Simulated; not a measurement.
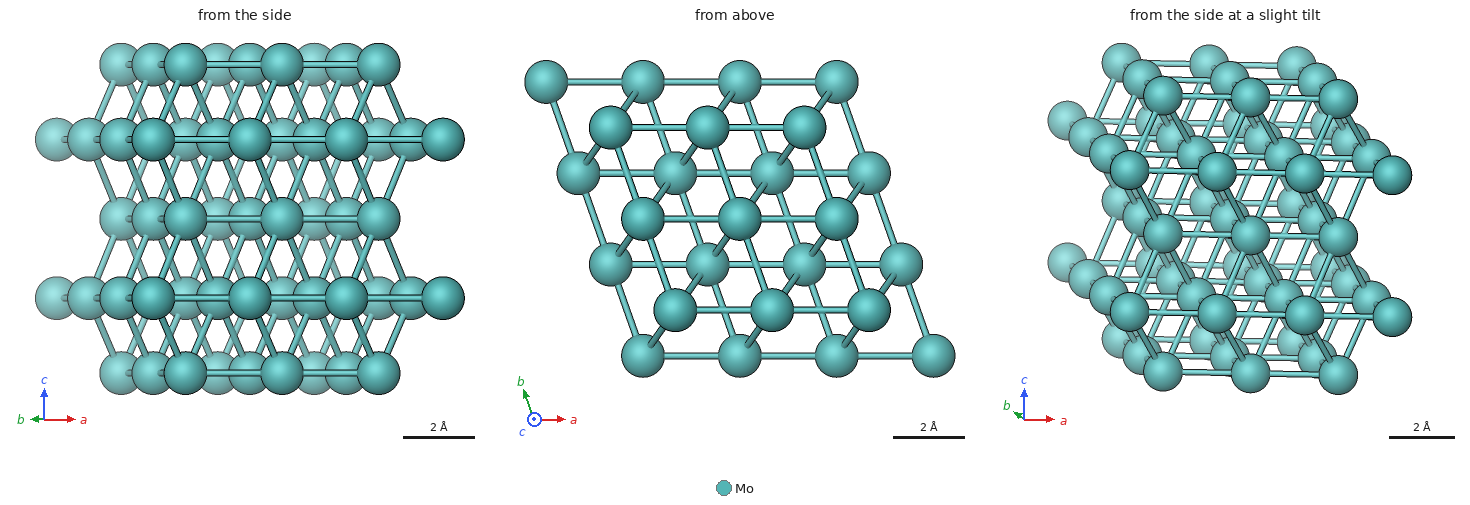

A ball-and-stick picture of a periodic slab, seen from the side, from above and from the side at a slight tilt. The surface normal points up in side views; the vacuum is left out. 3×3 cells are drawn in the plane, with atoms at the edges repeated.

The cell holds 5 Mo. The slab was cut from bulk Mo (Im-3m).

Question: Give the thickness from the bottom atom to the top atom.

Answer: About 9 Å from the lowest to the highest atom.

Question: Go down through the slab and list the planes.

Answer: Five planes: Mo / Mo / Mo / Mo / Mo.

Question: On which plane does the slab lie?

Answer: (1 1 0).

The calculation used DFT PBE, scalar-relativistic, plane waves, PAW, with an energy cutoff of 420 eV, a 13×13×1 k-point grid, Gaussian smearing of 0.1 eV, no spin polarisation.

Question: Give the work function of each face.

Answer: 4.49 eV on both faces.

It goes back to a structure based on an entry of the Crystallography Open Database, from which, or from its relaxed cell, a slab was cut. The atoms were relaxed in a fixed cell with the program, DFT PBE, scalar-relativistic, plane waves, PAW.

The PBE relaxation behind this (5 atoms in its input) took 4.5 min of wall time on one thread of Arm Neoverse V1, with a peak memory of 0.53 GiB. The command was `dft run input.yaml --threads 1 --pin off --max-ram 2560MiB --backend cpu --events-out ev --progress --plain --runs-dir out`. The host was shared with other jobs. The program was a development build.
